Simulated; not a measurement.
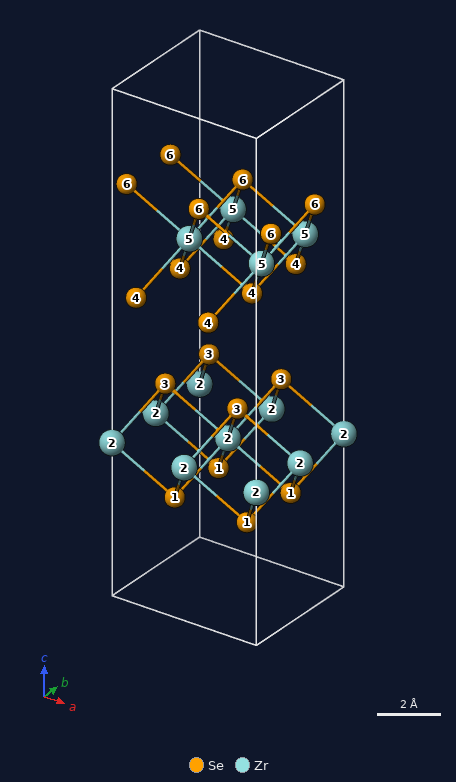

**Figure 1.** The structure as given in the input (ball-and-stick view of the 2 × 2 repeat of the cell, with the vacuum cut short, seen slightly off an axis; atoms are numbered from 1 in the order of the input). Near neighbours in the crystal (not all of them lie inside the picture): Se has 3 Zr at 2.69 Å; Zr has 6 Se at 2.69 Å.

# ZrSe2: single-point calculation

ZrSe2 (slab, 6 atoms in the cell), computed with DFT PBE+D3(BJ), scalar-relativistic, plane waves, PAW, PAW set soft_1, no spin polarisation.

The structure derives from an entry of the Crystallography Open Database. Figures and captions count atoms from 1; the log counts them from 0 in places.

### What the program printed
```
Engine: dft, aarch64-unknown-linux-gnu
Pseudopotentials: kind: paw
Pseudopotential: Se, paw, valence charge 16, recommended cutoff 420 eV (normal), [file]
Pseudopotential: Zr, paw, valence charge 12, recommended cutoff 420 eV (normal), [file]
Functional definition: PBE
  parameter kappa = 0.804
  parameter beta = 0.06672455060314922
  exchange = pbe_x(kappa = kappa, mu = beta*pi^2/3)
  correlation = pbe_c(beta = beta)
Crystal: 6 atoms, lattice volume = 291.482 Å³
Basis set: ecut = 420 eV, 5719 PW (Γ), exchange–correlation on 54×54×320 points (8 copies of the dense FFT grid, shifted against one another)
Bands: 53, of which v1, the nominal top of the filled ones, is band 44 counted from 1 (43 counted from 0)
Symmetry: 1 space group operations
k-points: 41 of 81 (time reversal used)
Non-local potential: Se, projectors of the file, l = 0: 2, l = 1: 2, l = 2: 3, l = 3: 1
Non-local potential: Zr, projectors of the file, l = 0: 3, l = 1: 2, l = 2: 2, l = 3: 1
PAW form: soft (Blöchl's): semilocal exchange-correlation on the pseudo side does not see the compensation charge
PAW one-centre angular grid: Se, 590 points (default); XC on 64 Gauss nodes
PAW one-centre angular grid: Zr, 590 points (default); XC on 64 Gauss nodes
Initial density: superposition of atomic densities (neutral atoms: chi_scale 0, normalization atom)
Initial wavefunctions: pseudopotential atomic-orbital guess
Functional: x = pbe(κ = 0.804, μ = 0.2195149727645171), c = pbe(β = 0.06672455060314922)
SCF iter   1: F=—  HF=-30254.994953 eV  |F-HF|=—  |Δ(HF+E_count)|=         —  Δρ=2.74e-2  dr2=3.32e0  ethr=3.10e-3  p=0.000 e·Å  D=4.32e-6 V/Å  ΔV_dip=-0.00 eV  dr2_dipole=3.89e-9  V_vac-E_F(+/−)=6.57/6.57 eV  ⟨swp⟩=7.2  Hψ=8159  notcnv=0  defer=3
efield: sawtooth ramp at fractional position 0.8755 (placed from the atoms, in the widest stretch of the axis that holds none; the zero of the levels goes with the place), width 0.0400; the density the first Hamiltonian is built on has a dipole p = 0.000 e·Å; the dipole correction subtracts the counter field D = 4.32e-6 V/Å, which shifts the + side's vacuum level by -0.00 eV against the − side's; the planar-averaged density in the ramp window peaks in size at 5.9e-6 e/Å³
preconditioner: auto → Resta (q_TF=auto, 2.235 Å⁻¹)  ε∞=3.3  [insulator: Δε(μ)=0.888 eV  Ē_g=8.176 eV  σ=0.050 eV  W_gap=1.00  n_scr=70 (ndim 8)  ℏωp=12.3 eV  f_vac=0.459  D(μ)=0.00/eV (n_scr^D=0)  ε∞_Penn≈3.3  vacuum switching on, ρ_ref=4.8e-3 e/Å³]
SCF iter   2: F=—  HF=-30254.183549 eV  |F-HF|=—  |Δ(HF+E_count)|=   8.11e-1  Δρ=1.21e-2  dr2=6.68e-1  ethr=3.10e-3  p=0.000 e·Å  D=2.16e-6 V/Å  ΔV_dip=-0.00 eV  dr2_dipole=4.73e-10  V_vac-E_F(+/−)=6.21/6.21 eV  ⟨swp⟩=3.0  Hψ=3492  notcnv=0  defer=117
SCF iter   3: F=—  HF=-30254.081733 eV  |F-HF|=—  |Δ(HF+E_count)|=   1.02e-1  Δρ=6.18e-3  dr2=1.26e-1  ethr=7.59e-4  p=0.000 e·Å  D=1.33e-5 V/Å  ΔV_dip=-0.00 eV  dr2_dipole=8.70e-9  V_vac-E_F(+/−)=5.71/5.71 eV  ⟨swp⟩=2.1  Hψ=2912  notcnv=0  defer=117
SCF iter   4: F=—  HF=-30254.073026 eV  |F-HF|=—  |Δ(HF+E_count)|=   8.71e-3  Δρ=1.69e-3  dr2=9.16e-3  ethr=1.43e-4  p=-0.000 e·Å  D=-2.49e-6 V/Å  ΔV_dip=0.00 eV  dr2_dipole=6.11e-9  V_vac-E_F(+/−)=5.50/5.50 eV  ⟨swp⟩=2.3  Hψ=2991  notcnv=0  defer=117
SCF iter   5: F=—  HF=-30254.075594 eV  |F-HF|=—  |Δ(HF+E_count)|=   2.57e-3  Δρ=3.64e-4  dr2=5.82e-4  ethr=1.04e-5  p=0.000 e·Å  D=3.37e-5 V/Å  ΔV_dip=-0.00 eV  dr2_dipole=1.25e-7  V_vac-E_F(+/−)=5.39/5.39 eV  ⟨swp⟩=2.0  Hψ=2618  notcnv=0  defer=117
SCF iter   6: F=—  HF=-30254.075863 eV  |F-HF|=—  |Δ(HF+E_count)|=   2.69e-4  Δρ=1.47e-4  dr2=2.18e-4  ethr=6.62e-7  p=-0.000 e·Å  D=-1.33e-4 V/Å  ΔV_dip=0.00 eV  dr2_dipole=2.23e-6  V_vac-E_F(+/−)=5.37/5.37 eV  ⟨swp⟩=2.1  Hψ=3866  notcnv=0  defer=117
SCF iter   7: F=—  HF=-30254.075833 eV  |F-HF|=—  |Δ(HF+E_count)|=   3.00e-5  Δρ=7.81e-5  dr2=6.91e-5  ethr=2.48e-7  p=0.000 e·Å  D=1.33e-4 V/Å  ΔV_dip=-0.00 eV  dr2_dipole=2.04e-6  V_vac-E_F(+/−)=5.36/5.37 eV  ⟨swp⟩=2.0  Hψ=3368  notcnv=0  defer=117
SCF iter   8: F=—  HF=-30254.075867 eV  |F-HF|=—  |Δ(HF+E_count)|=   3.41e-5  Δρ=3.45e-5  dr2=1.25e-5  ethr=7.85e-8  p=-0.000 e·Å  D=-6.38e-5 V/Å  ΔV_dip=0.00 eV  dr2_dipole=5.18e-7  V_vac-E_F(+/−)=5.36/5.36 eV  ⟨swp⟩=2.0  Hψ=2446  notcnv=0  defer=117
SCF iter   9: F=—  HF=-30254.075866 eV  |F-HF|=—  |Δ(HF+E_count)|=   2.65e-7  Δρ=1.37e-5  dr2=7.54e-7  ethr=1.42e-8  p=0.000 e·Å  D=1.48e-5 V/Å  ΔV_dip=-0.00 eV  dr2_dipole=2.11e-8  V_vac-E_F(+/−)=5.36/5.36 eV  ⟨swp⟩=2.0  Hψ=2708  notcnv=0  defer=117
SCF iter  10: F=—  HF=-30254.075867 eV  |F-HF|=—  |Δ(HF+E_count)|=   3.02e-7  Δρ=4.25e-6  dr2=3.85e-7  ethr=8.56e-10  p=-0.000 e·Å  D=-3.86e-5 V/Å  ΔV_dip=0.00 eV  dr2_dipole=1.93e-7  V_vac-E_F(+/−)=5.36/5.36 eV  ⟨swp⟩=2.5  Hψ=2750  notcnv=0  defer=117
SCF iter  11: F=-30254.075867 eV  HF=-30254.075867 eV  |F-HF|=5.62e-8  |Δ(HF+E_count)|=   3.63e-8  Δρ=1.68e-6  dr2=5.39e-8  ethr=1.14e-10  p=0.000 e·Å  D=1.57e-5 V/Å  ΔV_dip=-0.00 eV  dr2_dipole=2.00e-8  V_vac-E_F(+/−)=5.36/5.36 eV  ⟨swp⟩=11.9  Hψ=10309  notcnv=0
SCF 1 converged in 11 iterations: F = -30254.075867 eV  dr2 = 5.39e-8
  greatest PAW one-centre occupation: 1.000 electrons in one spin orbital (limit 2), on the Se atom at site 3 (counted from 0), in its partial waves of l = 2
```

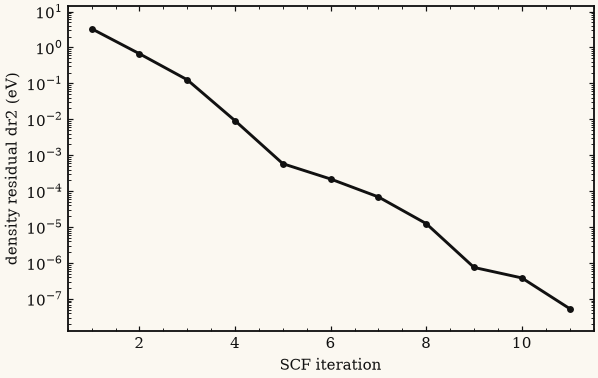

**Figure 2.** Convergence of the self-consistent field: density residual dr2 against the SCF iteration. The residual falls at every step.

```
SCF converged after 11 iterations
Free energy (F): -30254.075867 eV
Harris-Foulkes:  -30254.075867 eV  (|F-HF|=5.62e-8)
Internal energy: -30254.075867 eV  (E = F + TS)
E sigma→0 (E₀):  -30254.075867 eV
Entropy (-TS):   -0.000000 eV (-0.000 meV/atom)
Fermi energy:    2.042221 eV
Dipole field:    D = -0.000142 V/Å  (p = -0.000228 e·Å, saw-weighted, corrected)
Work function:   Φ+ = 5.3630 eV   Φ− = 5.3596 eV
Levels:          The Fermi level and band energies are counted from a zero that moves with the ramp; work functions are not
--- Per-component energies (eV) ---
  E_band       = -2394.489700
  E_kinetic    = 1074.622355
  E_local      = -64063.900146  (includes V_loc(G=0)·N_el)
  E_nonlocal   = -1272.352041
  E_hartree    = 31767.910182
  E_xc         = -651.780655
  E_vxc        = -729.450066  (∫ρ·V_xc dr)
  E_paw        = -14446.610568  (= ΣΔE_a)
  E_vpaw       = -939.248716  (= ΣTr[D̂ρ^β])
  E_aug_tail   = -0.001563  (compensation charges beyond the density's cutoff)
  E_efield     = 0.000000  (sawtooth field / dipole correction)
  E_vefield    = 0.000000  (∫n·V_field dr)
  E_ewald      = 17339.924506
  E_disp       = -1.887936  (pairwise vdW)
  E_smearing   = -0.000000  (= −TS)
  E_closure    = 0.000000  (closes the sum)
  Σ components = -30254.075867   (vs F -30254.075867, Δ=0.00e0)
--- Forces (eV/Å), atoms counted from 1 ---
  atom   1  Se     0.00166783    -0.00447487     0.00561307
  atom   2  Zr    -0.00127300    -0.00108236     0.04676969
  atom   3  Se     0.00529664    -0.01648092     0.04610387
  atom   4  Se    -0.00529646     0.01647973    -0.04597727
  atom   5  Zr     0.00127414     0.00108246    -0.04694218
  atom   6  Se    -0.00166905     0.00447567    -0.00549274
  max |Σ_I F_I| component: 7.44e-5 eV/Å
--- Band table (eV; the first three rows and the last of 41) ---
  k-point 0: bands = ["-47.5656", "-47.5655", "-45.0150", "-45.0149", "-45.0138", "-45.0137", "-45.0091", "-45.0089", "-45.0069", "-45.0069", "-45.0057", "-45.0057", "-44.9898", "-44.9896", "-44.9894", "-44.9893", "-44.9831", "-44.9829", "-44.9828", "-44.9825", "-44.9824", "-44.9821", "-25.6111", "-25.6109", "-25.4962", "-25.4960", "-25.4949", "-25.4947", "-11.2124", "-11.1402", "-10.3384", "-10.2414", "-2.5064", "-2.1248", "-0.6407", "-0.6402", "-0.6292", "-0.6291", "0.2761", "1.0297", "1.8484", "1.8495", "1.8877", "1.8877", "2.9750", "2.9754", "2.9779", "2.9783", "3.4031", "3.6605", "6.3023", "6.3100", "6.3753"]
  k-point 1: bands = ["-47.5643", "-47.5641", "-45.0148", "-45.0148", "-45.0138", "-45.0137", "-45.0091", "-45.0089", "-45.0069", "-45.0068", "-45.0057", "-45.0057", "-44.9897", "-44.9895", "-44.9894", "-44.9891", "-44.9831", "-44.9828", "-44.9828", "-44.9825", "-44.9824", "-44.9820", "-25.6054", "-25.6052", "-25.5187", "-25.5186", "-25.5013", "-25.5011", "-11.1016", "-11.0300", "-10.3284", "-10.2372", "-2.3487", "-1.9767", "-1.0474", "-0.9267", "-0.5814", "-0.5733", "0.6598", "0.9004", "0.9616", "1.2504", "1.4541", "1.4738", "3.0142", "3.0275", "3.4165", "3.4259", "3.6650", "3.9720", "5.6685", "5.8008", "6.2488"]
  k-point 2: bands = ["-47.5609", "-47.5607", "-45.0145", "-45.0145", "-45.0137", "-45.0137", "-45.0089", "-45.0088", "-45.0067", "-45.0067", "-45.0057", "-45.0057", "-44.9897", "-44.9893", "-44.9891", "-44.9887", "-44.9831", "-44.9828", "-44.9827", "-44.9823", "-44.9822", "-44.9819", "-25.5924", "-25.5922", "-25.5772", "-25.5770", "-25.5143", "-25.5141", "-10.8114", "-10.7421", "-10.2970", "-10.2219", "-1.9665", "-1.6857", "-1.4814", "-1.2859", "-0.4895", "-0.4766", "-0.4586", "-0.4246", "0.9156", "0.9611", "0.9944", "1.2112", "2.7177", "2.7727", "3.9856", "4.0002", "4.0884", "4.3824", "5.3680", "5.7048", "6.2156"]
  k-point 40: bands = ["-47.5551", "-47.5550", "-45.0147", "-45.0147", "-45.0129", "-45.0129", "-45.0088", "-45.0086", "-45.0067", "-45.0067", "-45.0053", "-45.0053", "-44.9895", "-44.9891", "-44.9885", "-44.9881", "-44.9830", "-44.9827", "-44.9826", "-44.9823", "-44.9820", "-44.9817", "-25.6684", "-25.6682", "-25.5661", "-25.5660", "-25.5469", "-25.5467", "-10.3739", "-10.3031", "-10.1310", "-10.0707", "-2.2987", "-2.2497", "-1.6149", "-1.4698", "-0.9054", "-0.6609", "-0.6328", "-0.5061", "0.1782", "0.2353", "0.3383", "0.5717", "2.7734", "2.8466", "4.1926", "4.3153", "4.7687", "4.8028", "5.9343", "6.0646", "6.7716"]
```

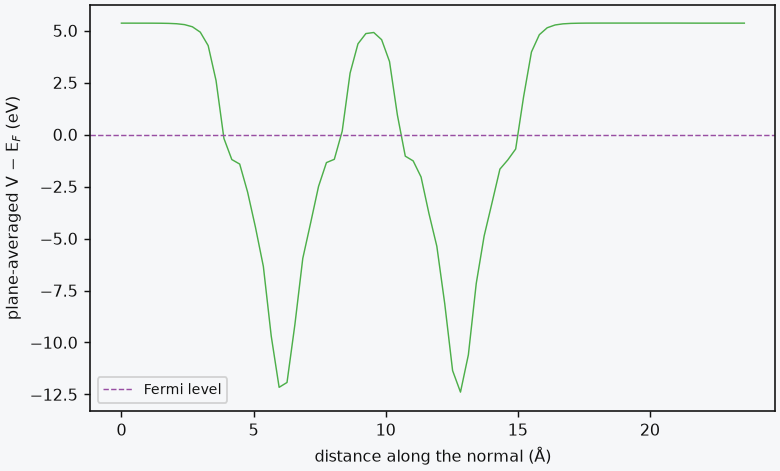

**Figure 3.** Plane average of the electrostatic potential energy of an electron across the cell, from the Fermi level. The vacuum level lies 5.36 eV above the Fermi level.

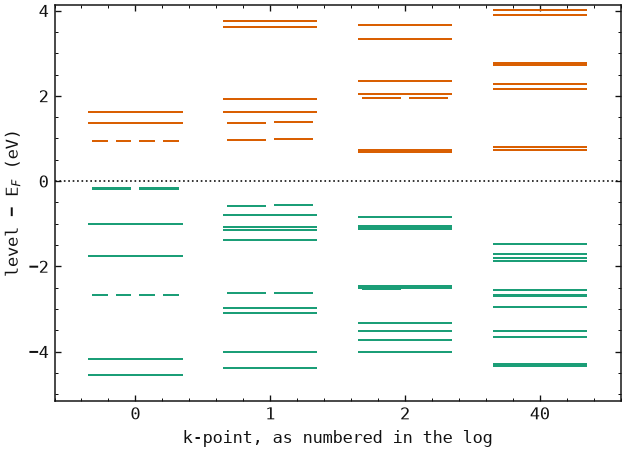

**Figure 4.** Kohn–Sham levels near the Fermi level (dotted) at the few k-points that the log prints; levels within 0.02 eV of each other stand side by side. Among these points the highest filled and lowest empty levels are 0.83 eV apart; the gap on the full mesh, 0.31 eV, has an edge at a point that isn't printed.

The run was set up as follows.

### Input file
```yaml
crystal:
  lattice:
    - [3.7546299698, 0.0, 0.0]
    - [-1.8773149849, 3.2516049357, 0.0]
    - [0.0, 0.0, 23.87521608]
  atoms:
    - { symbol: Se, position: [0.6666666667, 0.3333333333, 0.1884799696] }
    - { symbol: Zr, position: [0.0, 0.0, 0.2552355547] }
    - { symbol: Se, position: [0.3333333333, 0.6666666667, 0.3219911399] }
    - { symbol: Se, position: [0.3333333333, 1.0, 0.4690055161] }
    - { symbol: Zr, position: [-0.3333333333, 0.6666666667, 0.5357611013] }
    - { symbol: Se, position: [0.0, 1.3333333333, 0.6025166864] }
basis:
  ecutwfc: 420
kpoints:
  mp_grid: { grid: [9, 9, 1] }
hamiltonian:
  xc: pbe
  pseudopotentials: { kind: paw, paw: { folder: soft_1 } }
  dispersion: d3bj
scf:
  occupations: { method: gaussian, width: 0.05 }
output:
  forces: true
  eigenvalues: true
efield:
  axis: 3
  dipole_correction: true
  ramp_width: 0.04
```

Run as:
```bash
dft run input.yaml --threads 2 --pin off --max-ram 6144MiB --backend cpu --events-out ev --progress --plain --runs-dir out
```

### Results in brief

```csv
quantity,value
outcome,converged
electrons treated,88
free energy,−30254.0759 eV
"work function, top face",5.36 eV
"work function, bottom face",5.36 eV
Fermi energy,2.042 eV
gap on the k-point mesh,0.31 eV
work function (upper face),5.36 eV
largest force (length of the vector),0.049 eV/Å
hardware,"2 threads of Arm Neoverse N1, 98 GiB of memory available, shared host"
wall time,69 s (CPU time 2.3 min)
peak memory,0.77 GiB
```
